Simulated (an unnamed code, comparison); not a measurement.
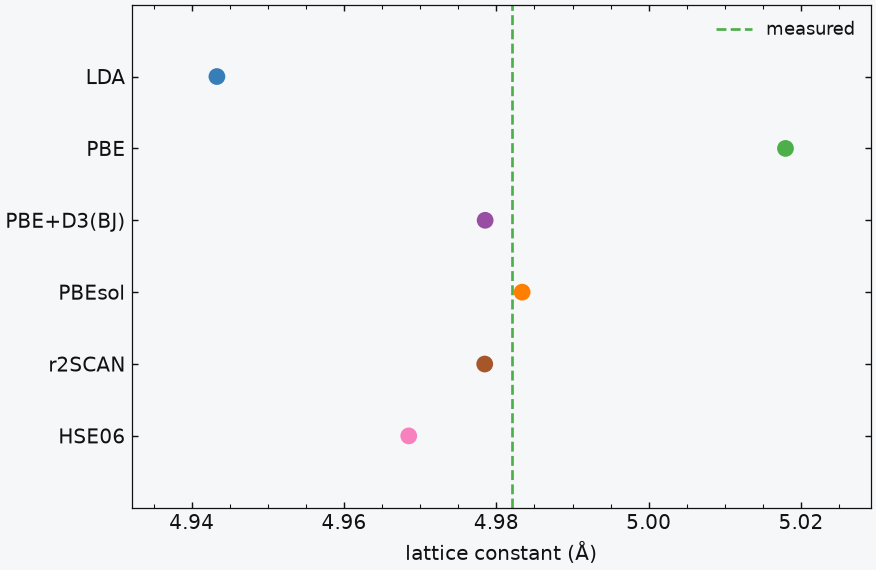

The figure shows the lattice constant c (P6_3mc, standard setting) by several levels of theory beside the measured value for AlN (wurtzite), space group P6_3mc (No. 186).

Calculation (unnamed code): density functional and related methods for the ideal system with static nuclei, beside a published experiment.

The measurement: X-ray diffraction; hot-pressed polycrystalline ceramic stabilised with Y2O3, unirradiated.

Settings: LDA: 420 eV, k mesh 9×9×6, own relaxed cell; PBE: 420 eV, k mesh 9×9×6, own relaxed cell; PBE+D3(BJ): 420 eV, k mesh 9×9×6, own relaxed cell; PBEsol: 420 eV, k mesh 9×9×6, own relaxed cell; r2SCAN: 500 eV, k mesh 9×9×6, own relaxed cell; HSE06: 420 eV, k mesh 6×6×4, own relaxed cell.

Q: What is the measured value?

A: The measured value is 4.9820 Å.

Q: Which level comes nearest, and how far is each from the measurement?

A: Nearest: PBEsol. From nearest to farthest: PBEsol 4.983 (under 0.05 % off); PBE+D3(BJ) 4.979 (−0.1 %); r2SCAN 4.978 (−0.1 %); HSE06 4.968 (−0.3 %); PBE 5.018 (+0.7 %); LDA 4.943 (−0.8 %) (values in Å).

Q: Do the levels err to one side?

A: The measurement lies within the span of the levels: LDA falls short and PBE overshoots, the usual pattern of over- and underbinding.

Caveats: about the measurement: hot-pressed polycrystalline ceramic stabilized with Y2O3; authors attribute deviation from the standard to deformation distortions; about the measurement and the calculation: same cell edge of the same wurtzite phase; static computed cell against a ceramic, presumably at room temperature; runs made as convergence tests (coarser mesh, lower cutoff, thinner slab) are left out here.

Notes kept with the whole set of runs made for this paper; some concern runs or levels that aren't shown here:
- Warning in the output of PBE, cutoff lowered to 240 eV probe on 6×6×4, PBE, cutoff lowered to 240 eV relax on 9×9×6, PBE, cutoff lowered to 240 eV tight on 9×9×6, PBE, cutoff lowered to 240 eV gamma on 9×9×6: Warning: basis.ecutwfc = 240 eV is below the records' recommended 420 eV, and the density's cutoff is lower with it unless basis.ecutrho_ratio is high enough to keep the records' density cutoff: compare with a run at a higher cutoff
- Warning in the output of PBE, coarse k mesh gamma on 3×3×2: WARN: field response: ε∞ stands inside a basis, on 6×6×4 points; the force constants stand on the 3×3×2 k-mesh, whose period is 8.65 times the interband length at k = (0.0000, 0.0000, 0.0000), direct gap 3.955 eV, under 14: take them and everything formed from them as unconverged, and compare with a denser kpoints.mp_grid
- With these PAW datasets hybrid functionals give less accurate pressures for W, Ta, Re, Os and Al, so hybrid cells of such compounds carry an extra error.
- The levels marked 'coarse k mesh' or 'cutoff lowered' are unconverged on purpose, to show what the saving costs.
- The runs used are flagged as follows: the cutoff lies below the one recommended for the datasets (PBE, cutoff lowered to 240 eV probe on 6×6×4, PBE, cutoff lowered to 240 eV relax on 9×9×6, PBE, cutoff lowered to 240 eV tight on 9×9×6, PBE, cutoff lowered to 240 eV gamma on 9×9×6); the k mesh is coarse for the response to a field (PBE, coarse k mesh gamma on 3×3×2).
- A check of the database entry that serves as start cell says: inner coordinate u about 0.002 short. It is no reference to that extent; relaxed levels don't depend on it.
- Finished on this crystal but giving none of the quantities compared: G0W0 on PBE, dielectric-dependent PBE0, Hartree-Fock.

Timing: 27 of the runs behind this (unnamed code) took 1 s to 3.6 min of wall time each (median 11 s), on 1 to 4 threads of various AMD EPYC, Arm Neoverse and Intel Xeon processors (where recorded). For example: PBEsol single point (4 atoms), 1.2 s on one thread; r2SCAN single point (4 atoms), 1.9 s on 2 threads; PBE+D3(BJ) cell relaxation (4 atoms), 8.7 s on 2 threads; PBE cell relaxation (6 runs, 4 atoms), 1.4 to 24 s each on one thread; PBEsol phonon run, 55 s on 2 threads; r2SCAN phonon run, 2.3 min on 2 threads. Launch command of the longest: `dft run input.yaml --threads 1 --pin off --max-ram 2560MiB --backend cpu --events-out ev --progress --plain --runs-dir out`. Each time covers all that its run computed. Some hosts were shared, so the times are rough. The unnamed code was a development build.
